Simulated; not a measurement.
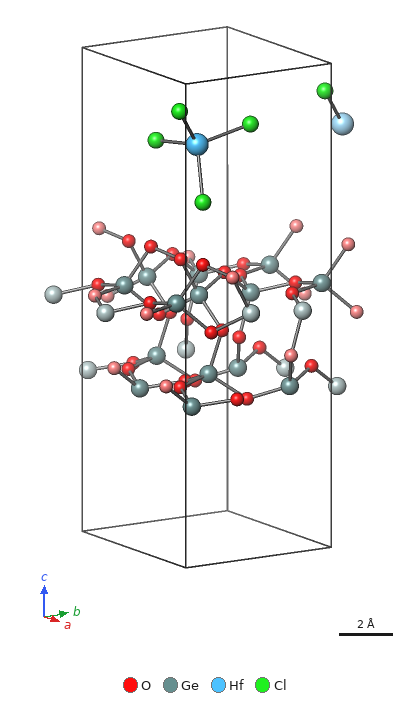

Fig. 1: The starting structure (ball-and-stick view of the cell of the calculation, with the vacuum cut short, seen slightly off an axis; neighbours outside the cell are drawn fainter). An atom can appear more than once, as a periodic image.

Geometry relaxation, with input and output: HfGe12Cl4O24 (part 1 of 6)

The run: geometry relaxation of HfGe12Cl4O24 (slab, 41 atoms in the cell). Method and program: DFT PBE+D3(BJ), scalar-relativistic, plane waves, PAW, no spin polarisation.

The structure derives from a Materials Project entry. The input holds or restrains some coordinates. Forces given for the steps count only the free coordinates. It belongs to a series of runs on one base structure; here: 1 HfCl4 a cell, tilted, over a top O site.

**Input file**
```yaml
crystal:
  lattice:
    - [9.9855423936, 0.0, 0.0]
    - [-2.4963855984, 7.1698607128, 0.0]
    - [0.0, 0.0, 27.7254149978]
  atoms:
    - { symbol: O, position: [0.3131668802, 0.5544562715, 0.2885439226] }
    - { symbol: O, position: [0.8131668802, 0.5544562715, 0.2885439226] }
    - { symbol: Ge, position: [0.3918687421, 0.1179572996, 0.2941497076] }
    - { symbol: Ge, position: [0.8918687421, 0.1179572996, 0.2941497076] }
    - { symbol: O, position: [0.5278571663, 0.332569323, 0.3050765331] }
    - { symbol: O, position: [0.0278571663, 0.332569323, 0.3050765331] }
    - { symbol: Ge, position: [0.4608335866, 0.7423696837, 0.308603391] }
    - { symbol: Ge, position: [0.9608335866, 0.7423696837, 0.308603391] }
    - { symbol: O, position: [0.2327573466, 0.1521700443, 0.312130249] }
    - { symbol: O, position: [0.7327573466, 0.1521700443, 0.312130249] }
    - { symbol: Ge, position: [0.2040749341, 0.3667820678, 0.3230570744] }
    - { symbol: Ge, position: [0.7040749341, 0.3667820678, 0.3230570744] }
    - { symbol: O, position: [0.4071235863, 0.9302830959, 0.3286628594] }
    - { symbol: O, position: [0.9071235863, 0.9302830959, 0.3286628594] }
    - { symbol: O, position: [0.5522665445, 0.6861367691, 0.3575221674] }
    - { symbol: O, position: [0.0522665445, 0.6861367691, 0.3575221674] }
    - { symbol: O, position: [0.7394622197, 0.43491947, 0.384087645] }
    - { symbol: O, position: [0.2394622197, 0.43491947, 0.384087645] }
    - { symbol: O, position: [0.4553907801, 0.2065912827, 0.3987236745] }
    - { symbol: O, position: [0.9553907801, 0.2065912827, 0.3987236745] }
    - { symbol: Ge, position: [0.5581421476, 0.7622427259, 0.4185010503] }
    - { symbol: Ge, position: [0.0581421476, 0.7622427259, 0.4185010503] }
    - { symbol: O, position: [0.6922526934, 0.9737845585, 0.4333423525] }
    - { symbol: O, position: [0.1922526934, 0.9737845585, 0.4333423525] }
    - { symbol: Ge, position: [0.6012220636, 0.3752894273, 0.4281890205] }
    - { symbol: Ge, position: [0.1012220636, 0.3752894273, 0.4281890205] }
    - { symbol: O, position: [0.3990652977, 0.8031538143, 0.4334790062] }
    - { symbol: O, position: [0.8990652977, 0.8031538143, 0.4334790062] }
    - { symbol: Ge, position: [0.3760741854, 0.0230459731, 0.4404119749] }
    - { symbol: Ge, position: [0.8760741854, 0.0230459731, 0.4404119749] }
    - { symbol: O, position: [0.5699044862, 0.5729408995, 0.4527378041] }
    - { symbol: O, position: [0.0699044862, 0.5729408995, 0.4527378041] }
    - { symbol: O, position: [0.6100685467, 0.2426447491, 0.4824767216] }
    - { symbol: O, position: [0.1100685467, 0.2426447491, 0.4824767216] }
    - { symbol: O, position: [0.9586347218, 0.1466315017, 0.4952822335] }
    - { symbol: O, position: [0.4586347218, 0.1466315017, 0.4952822335] }
    - { symbol: Hf, position: [0.866912603, 0.1730143087, 0.6584357878] }
    - { symbol: Cl, position: [0.9447425858, 0.4833431871, 0.6821360642] }
    - { symbol: Cl, position: [0.6211131292, 0.0649020232, 0.6549227655] }
    - { symbol: Cl, position: [0.9431574651, -0.0028021978, 0.7137568713] }
    - { symbol: Cl, position: [0.9586347218, 0.1466315017, 0.58292745] }
basis:
  ecutwfc: 420
kpoints:
  mp_grid: { grid: [2, 2, 1] }
hamiltonian:
  xc: pbe
  dispersion: d3bj
scf:
  occupations: { method: gaussian, width: 0.05 }
output:
  forces: true
  eigenvalues: true
relax:
  adjacent_minimum: "off"
  f_tol: 0.04
  max_steps: 100
  constraints:
    - { sites: [0, 1, 2, 3, 4, 5, 6, 7, 8, 9, 10, 11, 12, 13, 14, 15, 16, 17] }
efield:
  axis: 3
  dipole_correction: true
  ramp_width: 0.04
```

Hardware: 4 threads of AMD EPYC (Zen 4), 16 GiB of memory available, shared host.

Launched with:
```bash
dft run input.yaml --threads 4 --pin off --max-ram 12288MiB --backend cpu --events-out ev --progress --plain --runs-dir out
```

**Output**
```
Engine: dft, x86_64-unknown-linux-gnu
Pseudopotentials: kind: paw
Pseudopotential: O, paw, valence charge 6, recommended cutoff 420 eV (normal), O.paw
Pseudopotential: Ge, paw, valence charge 14, recommended cutoff 420 eV (normal), Ge.paw
Pseudopotential: Hf, paw, valence charge 26, recommended cutoff 420 eV (normal), Hf.paw
Pseudopotential: Cl, paw, valence charge 7, recommended cutoff 420 eV (normal), Cl.paw
Functional definition: PBE
  parameter kappa = 0.804
  parameter beta = 0.06672455060314922
  exchange = pbe_x(kappa = kappa, mu = beta*pi^2/3)
  correlation = pbe_c(beta = beta)
Crystal: 41 atoms, lattice volume = 1985.000 Å³
Basis set: ecut = 420 eV, 38839 PW (Γ), exchange–correlation on 144×108×384 points (8 copies of the dense FFT grid, shifted against one another)
Bands: 224, of which v1, the nominal top of the filled ones, is band 183 counted from 1 (182 counted from 0)
Symmetry: 1 space group operations
Space group: P1 (ITA 1), of the structure as read, at distance tolerance 1.3e-4 Å
k-points: 4
Non-local potential: O, projectors of the file, l = 0: 2, l = 1: 2, l = 2: 1
Non-local potential: Ge, projectors of the file, l = 0: 2, l = 1: 2, l = 2: 3, l = 3: 1
Non-local potential: Hf, projectors of the file, l = 0: 3, l = 1: 2, l = 2: 2, l = 3: 3
Non-local potential: Cl, projectors of the file, l = 0: 2, l = 1: 2, l = 2: 2
PAW form: soft (Blöchl's): semilocal exchange-correlation on the pseudo side does not see the compensation charge
PAW one-centre angular grid: O, 110 points (default); XC on 64 Gauss nodes
PAW one-centre angular grid: Ge, 590 points (default); XC on 64 Gauss nodes
PAW one-centre angular grid: Hf, 590 points (default); XC on 64 Gauss nodes
PAW one-centre angular grid: Cl, 110 points (default); XC on 64 Gauss nodes
Initial density: superposition of atomic densities (neutral atoms: chi_scale 0, normalization atom), corrected by the library's trained network
Initial wavefunctions: pseudopotential atomic-orbital guess
Functional: x = pbe(κ = 0.804, μ = 0.2195149727645171), c = pbe(β = 0.06672455060314922)
SCF iter   1: F=—  HF=-85193.277268 eV  |F-HF|=—  |Δ(HF+E_count)|=         —  Δρ=5.19e-3  dr2=1.08e0  ethr=1.77e-3  p=-0.347 e·Å  D=-3.16e-2 V/Å  ΔV_dip=0.88 eV  dr2_dipole=6.20e-2  V_vac-E_F(+/−)=6.05/5.17 eV  ⟨swp⟩=6.0  Hψ=3293  notcnv=0  defer=97
efield: sawtooth ramp at fractional position 0.9812 (placed from the atoms, in the widest stretch of the axis that holds none; the zero of the levels goes with the place), width 0.0400; the density the first Hamiltonian is built on has a dipole p = -0.347 e·Å; the dipole correction subtracts the counter field D = -3.16e-2 V/Å, which shifts the + side's vacuum level by +0.88 eV against the − side's; the planar-averaged density in the ramp window peaks in size at 7.7e-6 e/Å³
preconditioner: auto → LDOS  [insulator: Δε(μ)=0.121 eV  Ē_g=18.778 eV  σ=0.050 eV  W_gap=0.61  n_scr=302 (ndim 8)  ℏωp=15.8 eV  f_vac=0.661  D(μ)=16.05/eV (n_scr^D=56)  ε∞_Penn≈1.7  β→1.0]
SCF iter   2: F=—  HF=-85193.420658 eV  |F-HF|=—  |Δ(HF+E_count)|=   1.43e-1  Δρ=6.85e-3  dr2=1.31e0  ethr=2.94e-4  p=-0.869 e·Å  D=-7.92e-2 V/Å  ΔV_dip=2.20 eV  dr2_dipole=5.30e-2  V_vac-E_F(+/−)=7.35/5.15 eV  ⟨swp⟩=3.0  Hψ=1544  notcnv=0  defer=140
SCF iter   3: F=—  HF=-85193.221554 eV  |F-HF|=—  |Δ(HF+E_count)|=   1.99e-1  Δρ=2.22e-3  dr2=1.31e-1  ethr=2.94e-4  p=-0.710 e·Å  D=-6.47e-2 V/Å  ΔV_dip=1.79 eV  dr2_dipole=1.08e-3  V_vac-E_F(+/−)=6.95/5.16 eV  ⟨swp⟩=3.0  Hψ=1378  notcnv=0  defer=140
SCF iter   4: F=—  HF=-85193.205758 eV  |F-HF|=—  |Δ(HF+E_count)|=   1.58e-2  Δρ=1.18e-3  dr2=3.97e-2  ethr=3.57e-5  p=-0.663 e·Å  D=-6.04e-2 V/Å  ΔV_dip=1.67 eV  dr2_dipole=6.36e-5  V_vac-E_F(+/−)=6.84/5.16 eV  ⟨swp⟩=2.0  Hψ=1252  notcnv=0  defer=140
SCF iter   5: F=—  HF=-85193.203884 eV  |F-HF|=—  |Δ(HF+E_count)|=   1.87e-3  Δρ=8.80e-4  dr2=2.45e-2  ethr=1.09e-5  p=-0.662 e·Å  D=-6.04e-2 V/Å  ΔV_dip=1.67 eV  dr2_dipole=9.66e-5  V_vac-E_F(+/−)=6.83/5.16 eV  ⟨swp⟩=2.0  Hψ=1391  notcnv=0  defer=140
SCF iter   6: F=—  HF=-85193.201462 eV  |F-HF|=—  |Δ(HF+E_count)|=   2.42e-3  Δρ=5.97e-4  dr2=1.15e-2  ethr=6.69e-6  p=-0.655 e·Å  D=-5.97e-2 V/Å  ΔV_dip=1.65 eV  dr2_dipole=2.13e-4  V_vac-E_F(+/−)=6.82/5.16 eV  ⟨swp⟩=2.0  Hψ=1114  notcnv=0  defer=140
SCF iter   7: F=—  HF=-85193.200455 eV  |F-HF|=—  |Δ(HF+E_count)|=   1.01e-3  Δρ=4.05e-4  dr2=4.67e-3  ethr=3.13e-6  p=-0.649 e·Å  D=-5.92e-2 V/Å  ΔV_dip=1.64 eV  dr2_dipole=2.35e-4  V_vac-E_F(+/−)=6.80/5.16 eV  ⟨swp⟩=2.0  Hψ=1024  notcnv=0  defer=140
SCF iter   8: F=—  HF=-85193.200487 eV  |F-HF|=—  |Δ(HF+E_count)|=   3.19e-5  Δρ=2.52e-4  dr2=2.00e-3  ethr=1.28e-6  p=-0.653 e·Å  D=-5.95e-2 V/Å  ΔV_dip=1.65 eV  dr2_dipole=1.07e-4  V_vac-E_F(+/−)=6.81/5.16 eV  ⟨swp⟩=2.0  Hψ=1072  notcnv=0  defer=140
SCF iter   9: F=—  HF=-85193.200572 eV  |F-HF|=—  |Δ(HF+E_count)|=   8.55e-5  Δρ=1.71e-4  dr2=1.04e-3  ethr=5.46e-7  p=-0.659 e·Å  D=-6.01e-2 V/Å  ΔV_dip=1.67 eV  dr2_dipole=1.75e-5  V_vac-E_F(+/−)=6.82/5.15 eV  ⟨swp⟩=2.0  Hψ=1185  notcnv=0  defer=140
SCF iter  10: F=—  HF=-85193.200457 eV  |F-HF|=—  |Δ(HF+E_count)|=   1.15e-4  Δρ=1.13e-4  dr2=4.14e-4  ethr=2.85e-7  p=-0.662 e·Å  D=-6.03e-2 V/Å  ΔV_dip=1.67 eV  dr2_dipole=6.98e-6  V_vac-E_F(+/−)=6.82/5.15 eV  ⟨swp⟩=2.0  Hψ=1262  notcnv=0  defer=140
SCF iter  11: F=—  HF=-85193.200429 eV  |F-HF|=—  |Δ(HF+E_count)|=   2.80e-5  Δρ=7.98e-5  dr2=1.58e-4  ethr=1.13e-7  p=-0.664 e·Å  D=-6.05e-2 V/Å  ΔV_dip=1.68 eV  dr2_dipole=2.52e-6  V_vac-E_F(+/−)=6.83/5.15 eV  ⟨swp⟩=2.0  Hψ=1141  notcnv=0  defer=140
SCF iter  12: F=—  HF=-85193.200450 eV  |F-HF|=—  |Δ(HF+E_count)|=   2.07e-5  Δρ=5.16e-5  dr2=5.66e-5  ethr=4.30e-8  p=-0.666 e·Å  D=-6.07e-2 V/Å  ΔV_dip=1.68 eV  dr2_dipole=4.91e-8  V_vac-E_F(+/−)=6.83/5.15 eV  ⟨swp⟩=2.0  Hψ=1145  notcnv=0  defer=140
SCF iter  13: F=-85193.200493 eV  HF=-85193.200482 eV  |F-HF|=1.19e-5  |Δ(HF+E_count)|=   3.16e-5  Δρ=3.08e-5  dr2=1.69e-5  ethr=1.09e-8  p=-0.667 e·Å  D=-6.08e-2 V/Å  ΔV_dip=1.68 eV  dr2_dipole=2.09e-8  V_vac-E_F(+/−)=6.83/5.15 eV  ⟨swp⟩=16.8  Hψ=4812  notcnv=0
SCF 1 converged in 13 iterations: F = -85193.200493 eV  dr2 = 1.69e-5
  greatest PAW one-centre occupation: 0.999 electrons in one spin orbital (limit 2), on the Ge atom at site 25 (counted from 0), in its partial waves of l = 2
relax step   1: F+E_penalty+E_count = -85193.20049346 eV  Δ(F+E_penalty+E_count) = +0.000e0 eV  max|allowed force component| = 1.483e0 eV/Å  Δτ_max = 0.0000 Å  (13 SCF iters, dr2 threshold 4.00e-5 eV, accepted)
Initial density: handed on by an earlier stage of this run
Initial wavefunctions: those handed on with the density
iter 1 solved again at ethr=4.21e-5 eV; its pass at ethr=3.10e-3 eV (dr2=1.54e-1 eV) is discarded
SCF iter   1: F=—  HF=-85193.419778 eV  |F-HF|=—  |Δ(HF+E_count)|=         —  Δρ=3.81e-3  dr2=1.57e-1  ethr=4.21e-5  p=-0.667 e·Å  D=-6.08e-2 V/Å  ΔV_dip=1.68 eV  dr2_dipole=2.39e-4  V_vac-E_F(+/−)=6.83/5.15 eV  ⟨swp⟩=1.0  Hψ=2769  notcnv=0  defer=121
efield: sawtooth ramp at fractional position 0.9812 (handed on by an earlier solve), width 0.0400; the density the first Hamiltonian is built on has a dipole p = -0.667 e·Å; the dipole correction subtracts the counter field D = -6.08e-2 V/Å, which shifts the + side's vacuum level by +1.68 eV against the − side's; the planar-averaged density in the ramp window peaks in size at 6.3e-6 e/Å³
preconditioner: auto → LDOS  [metal: Δε(μ)=0.039 eV  Ē_g=18.805 eV  σ=0.050 eV  W_gap=0.41  n_scr=302 (ndim 8)  ℏωp=15.8 eV  f_vac=0.662  D(μ)=15.52/eV (n_scr^D=56)  β→1.0]
SCF iter   2: F=—  HF=-85193.488072 eV  |F-HF|=—  |Δ(HF+E_count)|=   6.83e-2  Δρ=3.44e-3  dr2=3.35e-1  ethr=4.21e-5  p=-0.720 e·Å  D=-6.56e-2 V/Å  ΔV_dip=1.82 eV  dr2_dipole=3.75e-3  V_vac-E_F(+/−)=6.97/5.15 eV  ⟨swp⟩=3.0  Hψ=1706  notcnv=0  defer=121
SCF iter   3: F=—  HF=-85193.402970 eV  |F-HF|=—  |Δ(HF+E_count)|=   8.51e-2  Δρ=7.13e-4  dr2=1.47e-2  ethr=4.21e-5  p=-0.644 e·Å  D=-5.87e-2 V/Å  ΔV_dip=1.63 eV  dr2_dipole=2.62e-5  V_vac-E_F(+/−)=6.77/5.15 eV  ⟨swp⟩=2.0  Hψ=1784  notcnv=0  defer=131
SCF iter   4: F=—  HF=-85193.402250 eV  |F-HF|=—  |Δ(HF+E_count)|=   7.20e-4  Δρ=3.64e-4  dr2=5.31e-3  ethr=4.02e-6  p=-0.645 e·Å  D=-5.88e-2 V/Å  ΔV_dip=1.63 eV  dr2_dipole=1.44e-5  V_vac-E_F(+/−)=6.78/5.15 eV  ⟨swp⟩=2.2  Hψ=1478  notcnv=0  defer=131
SCF iter   5: F=—  HF=-85193.401072 eV  |F-HF|=—  |Δ(HF+E_count)|=   1.18e-3  Δρ=1.20e-4  dr2=2.59e-4  ethr=1.45e-6  p=-0.651 e·Å  D=-5.93e-2 V/Å  ΔV_dip=1.65 eV  dr2_dipole=1.39e-6  V_vac-E_F(+/−)=6.79/5.15 eV  ⟨swp⟩=2.0  Hψ=1478  notcnv=0  defer=131
SCF iter   6: F=-85193.401049 eV  HF=-85193.401043 eV  |F-HF|=5.61e-6  |Δ(HF+E_count)|=   2.84e-5  Δρ=4.46e-5  dr2=2.70e-5  ethr=2.73e-8  p=-0.649 e·Å  D=-5.92e-2 V/Å  ΔV_dip=1.64 eV  dr2_dipole=1.01e-8  V_vac-E_F(+/−)=6.79/5.15 eV  ⟨swp⟩=12.5  Hψ=4826  notcnv=0
SCF 2 converged in 6 iterations: F = -85193.401049 eV  dr2 = 2.70e-5
[... from here on the iterations of each SCF are left out, up to the last one ...]
relax step   2: F+E_penalty+E_count = -85193.40104892 eV  Δ(F+E_penalty+E_count) = -2.006e-1 eV  max|allowed force component| = 2.503e-1 eV/Å  Δτ_max = 0.1945 Å  (6 SCF iters, dr2 threshold 1.00e-4 eV, accepted)
[... from here on the SCF iterations and repeated set-up lines of each step are left out, up to the last step ...]
SCF 3 converged in 8 iterations: F = -85193.470563 eV  dr2 = 2.18e-6
relax step   3: F+E_penalty+E_count = -85193.47056293 eV  Δ(F+E_penalty+E_count) = -6.951e-2 eV  max|allowed force component| = 8.720e-2 eV/Å  Δτ_max = 0.1923 Å  (8 SCF iters, dr2 threshold 3.91e-6 eV, accepted)
SCF 4 converged in 11 iterations: F = -85193.498101 eV  dr2 = 4.59e-8
relax step   4: F+E_penalty+E_count = -85193.49810127 eV  Δ(F+E_penalty+E_count) = -2.754e-2 eV  max|allowed force component| = 1.774e-1 eV/Å  Δτ_max = 0.2000 Å  (11 SCF iters, accepted)
SCF 5 converged in 8 iterations: F = -85193.520770 eV  dr2 = 1.32e-6
relax step   5: F+E_penalty+E_count = -85193.52076987 eV  Δ(F+E_penalty+E_count) = -2.267e-2 eV  max|allowed force component| = 8.951e-2 eV/Å  Δτ_max = 0.2000 Å  (8 SCF iters, dr2 threshold 3.82e-6 eV, accepted)
SCF 6 converged in 9 iterations: F = -85193.522789 eV  dr2 = 1.06e-6
relax step   6: F+E_penalty+E_count = -85193.52278870 eV  Δ(F+E_penalty+E_count) = -2.019e-3 eV  max|allowed force component| = 2.765e-1 eV/Å  Δτ_max = 0.1810 Å  (9 SCF iters, dr2 threshold 2.04e-6 eV, accepted)
SCF 7 converged in 6 iterations: F = -85193.530600 eV  dr2 = 8.20e-6
relax step   7: F+E_penalty+E_count = -85193.53060015 eV  Δ(F+E_penalty+E_count) = -7.811e-3 eV  max|allowed force component| = 4.995e-2 eV/Å  Δτ_max = 0.0794 Å  (6 SCF iters, dr2 threshold 1.95e-5 eV, accepted)
SCF 8 converged in 10 iterations: F = -85193.534126 eV  dr2 = 6.42e-8
relax step   8: F+E_penalty+E_count = -85193.53412627 eV  Δ(F+E_penalty+E_count) = -3.526e-3 eV  max|allowed force component| = 2.533e-2 eV/Å  Δτ_max = 0.1201 Å  (10 SCF iters, accepted)
SCF 9 converged in 9 iterations: F = -85193.537845 eV  dr2 = 4.13e-8
relax step   9: F+E_penalty+E_count = -85193.53784528 eV  Δ(F+E_penalty+E_count) = -3.719e-3 eV  max|allowed force component| = 9.943e-2 eV/Å  Δτ_max = 0.1954 Å  (9 SCF iters, accepted)
SCF 10 converged in 7 iterations: F = -85193.541687 eV  dr2 = 9.52e-7
relax step  10: F+E_penalty+E_count = -85193.54168717 eV  Δ(F+E_penalty+E_count) = -3.842e-3 eV  max|allowed force component| = 1.611e-1 eV/Å  Δτ_max = 0.1923 Å  (7 SCF iters, dr2 threshold 2.54e-6 eV, accepted)
SCF 11 converged in 6 iterations: F = -85193.547911 eV  dr2 = 9.31e-6
relax step  11: F+E_penalty+E_count = -85193.54791081 eV  Δ(F+E_penalty+E_count) = -6.224e-3 eV  max|allowed force component| = 1.748e-1 eV/Å  Δτ_max = 0.1951 Å  (6 SCF iters, dr2 threshold 2.59e-5 eV, accepted)
SCF 12 converged in 6 iterations: F = -85193.557952 eV  dr2 = 4.82e-6
relax step  12: F+E_penalty+E_count = -85193.55795170 eV  Δ(F+E_penalty+E_count) = -1.004e-2 eV  max|allowed force component| = 9.612e-2 eV/Å  Δτ_max = 0.1951 Å  (6 SCF iters, dr2 threshold 3.06e-5 eV, accepted)
SCF 13 converged in 7 iterations: F = -85193.565778 eV  dr2 = 7.69e-7
relax step  13: F+E_penalty+E_count = -85193.56577812 eV  Δ(F+E_penalty+E_count) = -7.826e-3 eV  max|allowed force component| = 1.364e-1 eV/Å  Δτ_max = 0.1928 Å  (7 SCF iters, dr2 threshold 2.79e-6 eV, accepted)
SCF 14 converged in 7 iterations: F = -85193.577527 eV  dr2 = 1.14e-6
relax step  14: F+E_penalty+E_count = -85193.57752728 eV  Δ(F+E_penalty+E_count) = -1.175e-2 eV  max|allowed force component| = 9.284e-2 eV/Å  Δτ_max = 0.1930 Å  (7 SCF iters, dr2 threshold 5.63e-6 eV, accepted)
SCF 15 converged in 7 iterations: F = -85193.590920 eV  dr2 = 5.34e-7
relax step  15: F+E_penalty+E_count = -85193.59092012 eV  Δ(F+E_penalty+E_count) = -1.339e-2 eV  max|allowed force component| = 7.929e-2 eV/Å  Δτ_max = 0.1950 Å  (7 SCF iters, dr2 threshold 3.99e-6 eV, accepted)
SCF 16 converged in 7 iterations: F = -85193.603464 eV  dr2 = 5.85e-7
relax step  16: F+E_penalty+E_count = -85193.60346365 eV  Δ(F+E_penalty+E_count) = -1.254e-2 eV  max|allowed force component| = 8.998e-2 eV/Å  Δτ_max = 0.1950 Å  (7 SCF iters, dr2 threshold 2.91e-6 eV, accepted)
SCF 17 converged in 7 iterations: F = -85193.617406 eV  dr2 = 6.69e-7
relax step  17: F+E_penalty+E_count = -85193.61740581 eV  Δ(F+E_penalty+E_count) = -1.394e-2 eV  max|allowed force component| = 1.077e-1 eV/Å  Δτ_max = 0.1982 Å  (7 SCF iters, dr2 threshold 5.90e-6 eV, accepted)
SCF 18 converged in 6 iterations: F = -85193.631457 eV  dr2 = 6.73e-6
relax step  18: F+E_penalty+E_count = -85193.63145652 eV  Δ(F+E_penalty+E_count) = -1.405e-2 eV  max|allowed force component| = 1.066e-1 eV/Å  Δτ_max = 0.1961 Å  (6 SCF iters, dr2 threshold 1.16e-5 eV, accepted)
SCF 19 converged in 7 iterations: F = -85193.646771 eV  dr2 = 7.27e-7
```

The PBE+D3(BJ) relaxation behind this (41 atoms in its input) took 17 min of wall time on 4 threads of AMD EPYC 9R14 (Zen 4). The machine was shared, so the time is rough. The program was a development build.
